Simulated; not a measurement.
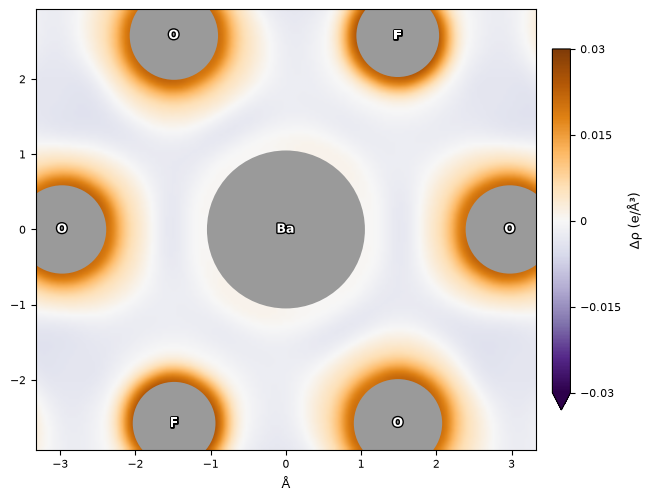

BaScO$_{2}$F: difference of two self-consistent densities at the same geometry, ρ(r2SCAN) − ρ(PBE), on the (111) plane of the conventional cell. Grey discs cover the cores, where the PAW densities can't be compared. Cores are masked to 1.0 Å (Ba), 1.0 Å (Sc), 0.6 Å (O) and 0.6 Å (F).

Space group P4/mmm. The cell comes from a database of computed structures, not from a measurement.

Both runs: unnamed code, scalar-relativistic, plane waves and PAW, same cutoff, k-points and PAW files (made with PBE).

What differs between the two levels of theory?

Against PBE, and outside the masked cores, the largest gain lies at the edge of the masked core of F, and the largest loss lies in the shortest F–Sc contact, between the masked cores. Bader charges are Ba +1.56, Sc +2.03, O −1.38 and F −0.82 e with PBE and Ba +1.60, Sc +2.10, O −1.43 and F −0.84 e with r2SCAN. At this volume the pressure is −1 GPa with PBE and −4 GPa with r2SCAN. The gap on the mesh is 3.06 eV with PBE and 3.53 eV with r2SCAN.

Of two timed runs behind this (inputs of 5 atoms), the shorter took 31 s of wall time and the longer 33 s, on 2 threads of Arm Neoverse N1. The hosts were shared, so the times are rough. The program was a development build.
